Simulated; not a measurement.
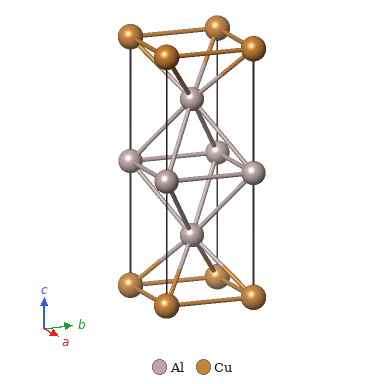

System: Al₃Cu, space group P4/mmm (No. 123). The picture shows the conventional cell.

Starting cell:
```
Al Cu
1.0
     2.74210    0.00000    0.00000
     0.00000    2.74210    0.00000
     0.00000    0.00000    7.45925
Al Cu
3 1
Direct
  0.00000 0.00000 0.50000
  0.50000 0.50000 0.22615
  0.50000 0.50000 0.77385
  0.00000 0.00000 0.00000
```

Calculation: harmonic phonon frequencies at the zone centre with atoms at rest in the given cell, without the long-range term of polar modes, the three translations left out, imaginary frequencies are negative; plane waves with PAW datasets, Γ-centred k mesh. Level: PBE, no spin polarisation.

```
       setting            value
   wave cutoff           420 eV
        k mesh          16×16×6
   occupations      Fermi–Dirac
smearing width          0.15 eV
      pressure            8 GPa
 phonon method  linear response
```

What does the calculation give for the zone-centre optical phonon frequencies (the three acoustic modes are left out)?

No frequency is imaginary, so the structure is stable to these displacements (zone-boundary modes weren't tested here). The highest mode lies at 331.0 cm⁻¹. The optical modes lie at 119.8 (×2), 183.3 (×2), 215.7, 226.5 (×2), 270.2, 331.0 cm⁻¹.

| frequency (cm⁻¹) |
| --- |
| 119.8 |
| 119.8 |
| 183.3 |
| 183.3 |
| 215.7 |
| 226.5 |
| 226.5 |
| 270.2 |
| 331.0 |

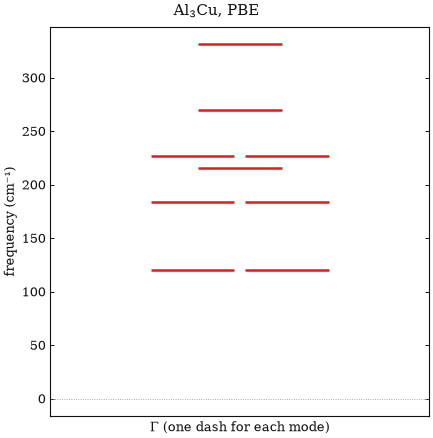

Note: metal sensitive to the k mesh.

Run time: the PBE phonon run behind this took 77 s of wall time on one thread of AMD EPYC 9R45 (Zen 5), with a peak memory of 1.4 GiB. Command: `dft run input.yaml --threads 1 --pin off --max-ram 3072MiB --backend cpu --events-out ev --progress --plain --runs-dir out`. The host was shared, and the program was a development build.
